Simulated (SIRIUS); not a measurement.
System: TiPt, space group Pm-3m (No. 221).

Starting cell:
```yaml
crystal:
  lattice:
    - [3.19200, 0.00000, 0.00000]
    - [0.00000, 3.19200, 0.00000]
    - [0.00000, 0.00000, 3.19200]
  atoms:
    - { symbol: Pt, position: [0.00000, 0.00000, 0.00000] }
    - { symbol: Ti, position: [0.50000, 0.50000, 0.50000] }
```

How it was computed, with SIRIUS 7.12.0: plane-wave DFT, no spin polarisation; energies at scaled volumes of the given cell, shape and fractions fixed, counted from the fit's minimum, third-order Birch-Murnaghan fit. Level: PBEsol.

- k mesh: 8×8×8
- occupations: Fermi–Dirac
- smearing width: 0.05 eV
- potentials: dojo sr pbesol 0.4.1 standard
- wave cutoff: 1152 eV
- density cutoff: 4606 eV

What does the calculation give for the energy and pressure against volume? The volume takes the values 15.29, 15.61, 15.94, 16.26, 16.59, 16.91, 17.24 Å³/atom.

A third-order Birch–Murnaghan fit gives V0 = 15.48 Å³/atom, B0 = 203 GPa and B′ = 4.6. The energy is 2 meV/atom at volume 15.29 Å³/atom and 103 meV/atom at 17.24 Å³/atom; the lowest computed point is at volume 15.61 Å³/atom (1 meV/atom). The pressure falls from 2.64 GPa at volume 15.29 Å³/atom to −17.03 GPa at 17.24 Å³/atom, and changes sign near 15.48 Å³/atom.

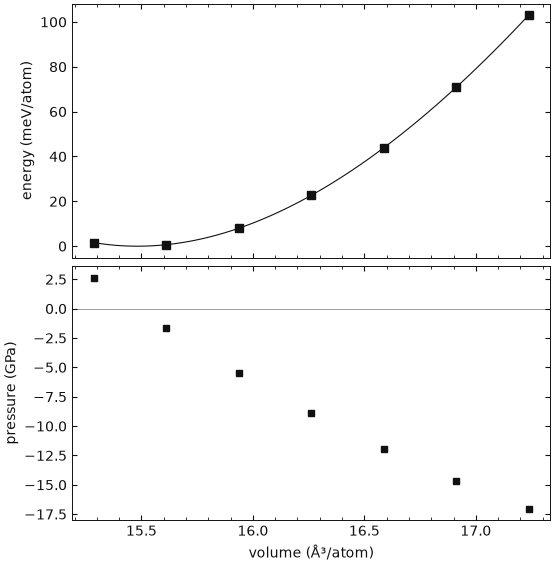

Caveats: spin-orbit coupling left out, heavy elements.

Cost: the PBEsol equation of state behind this (2 atoms in its input) took 3.6 min on one thread of Intel Xeon 6975P-C (Granite Rapids). The host was shared, so the time is rough.
